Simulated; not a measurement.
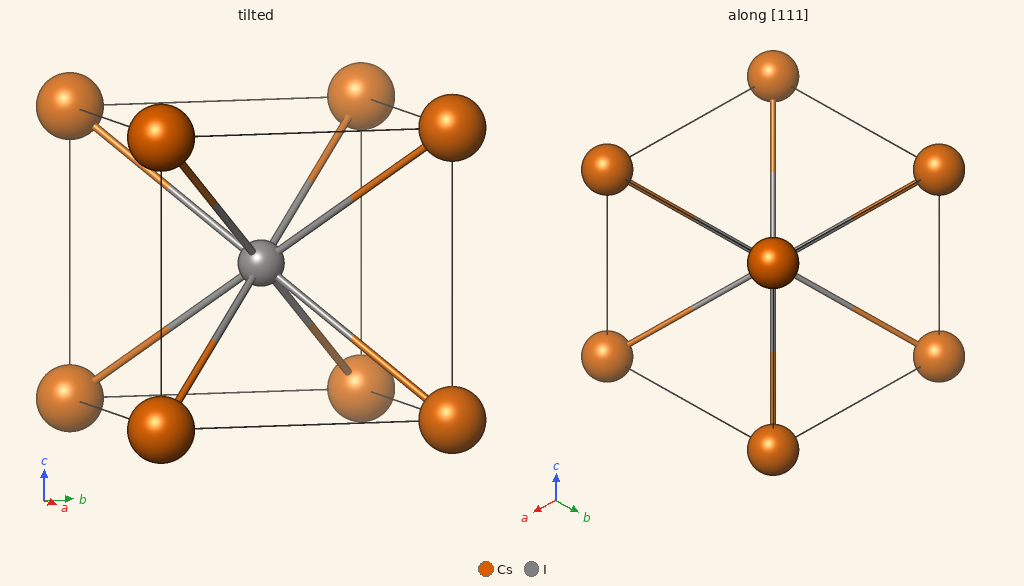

This ball-and-stick model is shown slightly off an axis and along [111]. The frame is the conventional unit cell; atoms at its boundary are shown with their periodic copies. Cell: a = 4.932 Å, b = 4.932 Å, c = 4.749 Å, α = 90.00°, β = 90.00°, γ = 90.00°.

Describe the arrangement of the atoms.

The formula is CsI. Its lattice is primitive tetragonal, its space group P4/mmm (No. 123). One cell contains 1 Cs, 1 I, 2 atoms in all. About every Cs there are eight I in a cubic arrangement at about 4.2 Å. Each I atom has eight Cs in a cubic arrangement at about 4.2 Å around it. The bonds build a three-dimensional framework.

The cell started as a structure as deposited in the Crystallography Open Database. The cell was then strained or its atoms displaced on purpose. It was run through an electronic-structure code as a DFT input.

Time and hardware: the PBE single point behind this (2 atoms in its input) took 6.2 s of wall time on one thread of Arm Neoverse V1, with a peak memory of 0.38 GiB. The host was shared with other jobs. The program was a development build.
